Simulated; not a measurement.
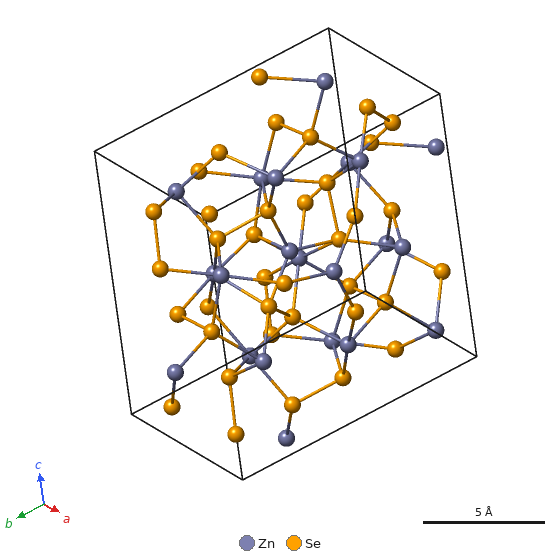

The figure gives a ball-and-stick picture of the atoms, viewed from a general direction. Atoms at the boundary of the supercell (the box) are drawn once for each face, edge or corner they touch. The host is ZnSe$_{2}$, in a cell of 48 sites, and the cell is neutral.

**Name the defect and give its surroundings.**

An interstitial zinc atom. It is bonded to four Se at about 2.5 Å.

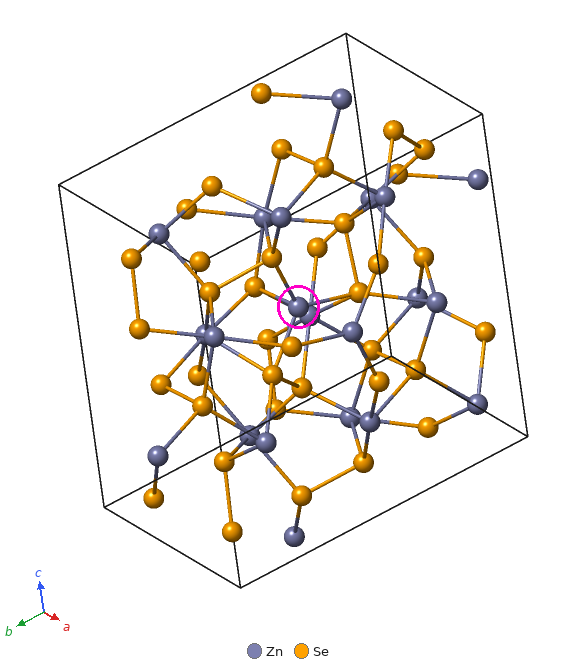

The same cell with a ring at the defect's site.

The atoms were relaxed in the host's cell with the program, DFT PBE, scalar-relativistic, plane waves, PAW.

Time and hardware: the PBE relaxation behind this took 16 min of wall time on 4 threads of Intel Xeon Platinum 8375C (Ice Lake). Shared machine; development build.
